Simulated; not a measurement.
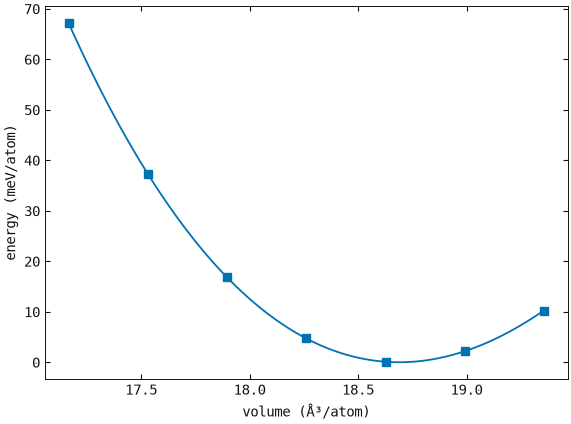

The picture above shows the energy against volume for PtS₂, space group P-3m1 (No. 164).

Structure:
```yaml
crystal:
  lattice:
    - [3.54320, 0.00000, 0.00000]
    - [-1.77160, 3.06850, 0.00000]
    - [0.00000, 0.00000, 5.03880]
  atoms:
    - { symbol: Pt, position: [0.00000, 0.00000, 0.00000] }
    - { symbol: S, position: [0.66667, 0.33333, 0.77300] }
    - { symbol: S, position: [0.33333, 0.66667, 0.22700] }
```

Method: all-electron LAPW DFT, no spin polarisation; energies at scaled volumes of the given cell, shape and fractions fixed, counted from the fit's minimum, third-order Birch-Murnaghan fit. Level: LDA.

```json
{"setting": "k mesh", "value": "9×9×5"}
{"setting": "occupations", "value": "Fermi–Dirac"}
{"setting": "smearing width", "value": "0.05 eV"}
{"setting": "potentials", "value": "all electron LAPW, scalar relativistic"}
{"setting": "program settings", "value": "basis error eV/atom 0.002"}
```

This calculation gives: equilibrium volume 18.69 Å³/atom and bulk modulus 147 GPa.

Now the level changes from LDA to PBEsol. How do these quantities change?

The equilibrium volume rises from 18.69 to 19.04 Å³/atom (+1.9 %) and the bulk modulus falls from 147 to 139 GPa (−5.4 %).

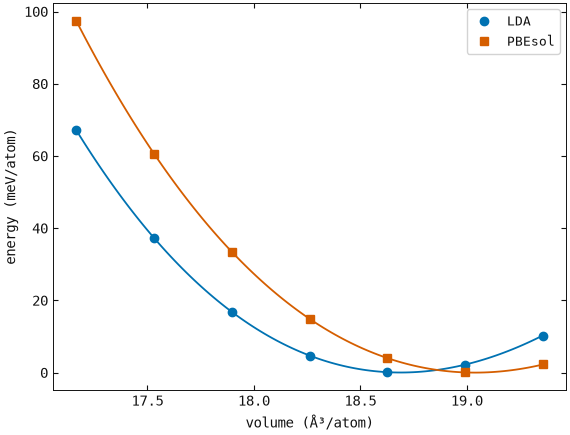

The two results together.

For both, limits of the calculation: spin-orbit coupling left out, heavy elements; the atomic fractions, and in a volume scan the shape, are frozen while scaling, which makes layered, chain and framework solids too stiff.

V0 and the bulk modulus come from third-order Birch–Murnaghan fits.

Wall time of the runs with 3 atoms in the input: LDA equation of state, 97 s; PBEsol equation of state, 98 s. They ran on 2 threads of Arm Neoverse V2. The times give a sense of scale, and aren't a controlled comparison. The hosts were shared with other jobs. The program was a development build.
